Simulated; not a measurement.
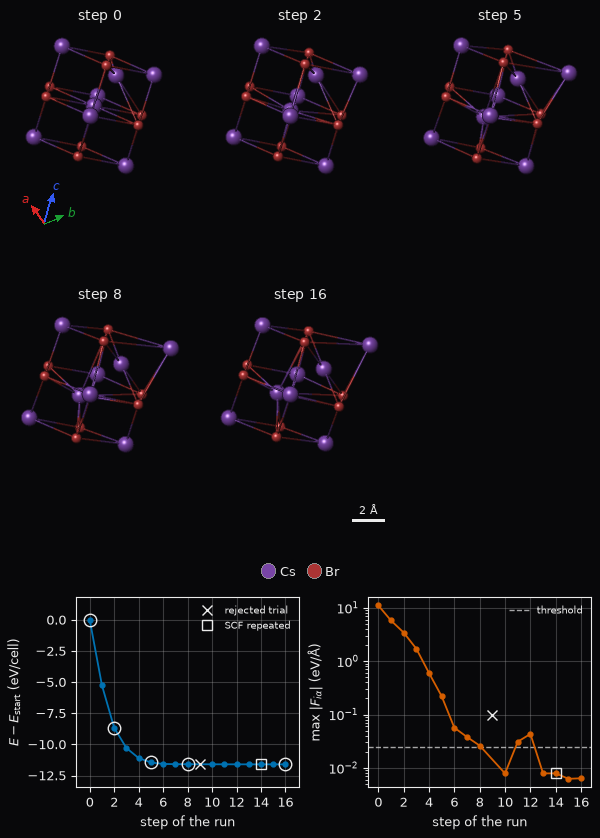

Frames of a relaxation of a defect cell of composition Cs17Br16, marked on the history of the run. A ball-and-stick model of the atoms within 5.0 Å of the atom that moves most (axes of the cell of the calculation (origin shifted)), seen from a free direction.

Case: Cs interstitial, charge +0, atoms relaxed at the host's cell.

The calculation used DFT PBE, scalar-relativistic, plane waves, PAW. Settings: plane-wave cutoff 420 eV; k-point mesh 2 × 2 × 2; occupations gaussian; smearing width 0.01 eV; collinear spin; atoms relaxed in a fixed cell; force threshold 0.025 eV/Å; at most 45 steps.

### What happens along the run?

The energy falls by 11.603 eV per cell of the calculation in 14 accepted moves (16 points after the start). The largest force component goes from 11 to 0.0064 eV/Å. The line search rejected the trial step at point 9 of the run, counted from 0. 1 step only repeated the SCF at the same geometry. The forces were under the threshold at step 10 (counted from 0), but the run went on from there. The largest moves, 1.18 Å, are those of Cs atoms. By element the largest moves are Cs 1.18 Å, Br 0.31 Å. The lattice vectors keep their values. Some distances before and after: Br–Cs 3.799 → 4.777 Å, Br–Cs 2.452 → 3.385 Å, Cs–Cs 2.452 → 3.370 Å, Cs–Cs 4.387 → 3.546 Å. Among the angles between lasting bonds that change: Br–Cs–Br 126.9° → 91.6°, Br–Cs–Br 109.5° → 140.6°, Br–Cs–Br 150.3° → 180.0°. Cost: 21 min on 4 threads of Arm Neoverse V1 (shared host), peak memory 5.3 GiB. From step 0 to 2: Cs atoms move most (0.38 Å), energy −8.667 eV per cell of the calculation. From step 2 to 5: Cs atoms move most (0.59 Å), energy −2.786 eV per cell of the calculation. From step 5 to 8: a Cs atom moves most (0.46 Å), energy −0.141 eV per cell of the calculation. From step 8 to 16: a Cs atom moves most (0.36 Å), energy −9.8 meV per cell of the calculation.
